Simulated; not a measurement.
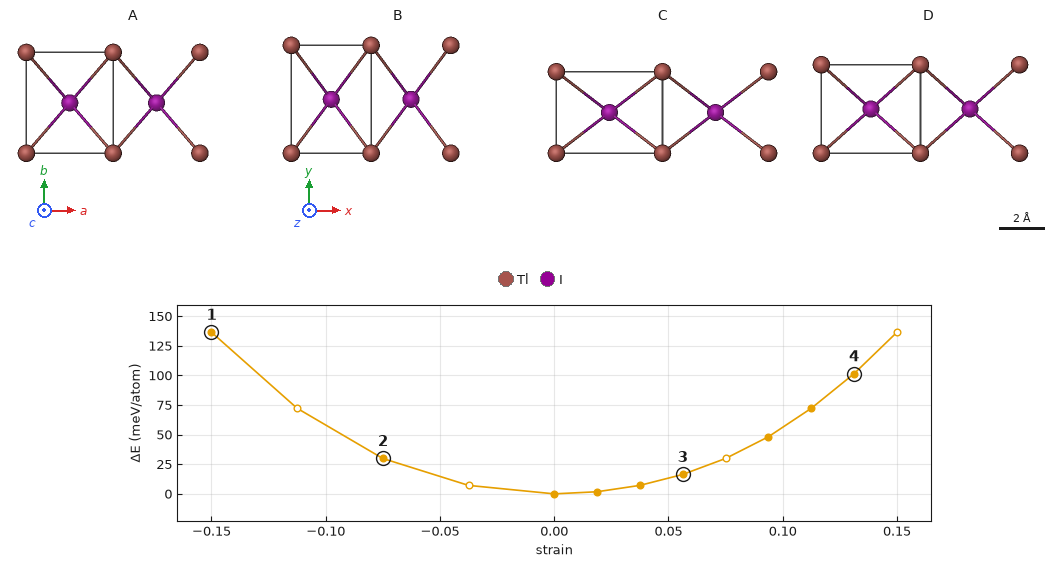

A scan of a crystal of TlI (Pm-3m): the cell is strained along x and oppositely along y, with the atoms kept at their fractional coordinates. x, y and z are the Cartesian axes of the input. The frames are shuffled; the numbered points of the plot belong to them. Hollow markers are points alike by symmetry, not computed again. The picture is a ball-and-stick view of the cell of the calculation, repeated 2 × 1 × 2 with one cell outlined, seen along the c axis.

Computed with DFT LDA, scalar-relativistic, plane waves, PAW. Set-up: plane-wave cutoff 420 eV; k-point mesh 6 × 6 × 6; occupations gaussian; smearing width 0.05 eV; no spin polarisation. Energies (free energies at the smearing named) are counted from the cell as listed in its source, which wasn't relaxed.

Question: Which frame belongs to which numbered point?

Answer: Point 1 is frame B (the strain −0.15, 136.5 meV/atom); 2 is frame A (the strain −0.075, 29.9 meV/atom); 3 is frame D (the strain 0.0562, 16.4 meV/atom); 4 is frame C (the strain 0.1312, 101.4 meV/atom). The lowest computed point lies at the strain 0.00 (0.0 meV/atom). At the ends of the scan the energy is 136.5 meV/atom (−0.15) and 136.5 meV/atom (0.15). The unrelaxed reference is under a pressure of −2.1 GPa. The distortion takes the space group from Pm-3m to Pmmm. At the strain −0.15 the cell of the drawing goes a 4.198 → 3.568 Å, b 4.198 → 4.828 Å. The band gap on the mesh, 1.47 eV in the reference, closes at −0.15, 0.1312.

Cost: 9 of the runs behind this (LDA single point; inputs of 2 atoms) took 1.4 to 5.4 s of wall time each (median 5.2 s), on one thread of virtual AMD Turin (Zen 5), where recorded. Some hosts were shared with other jobs. The program was a development build.
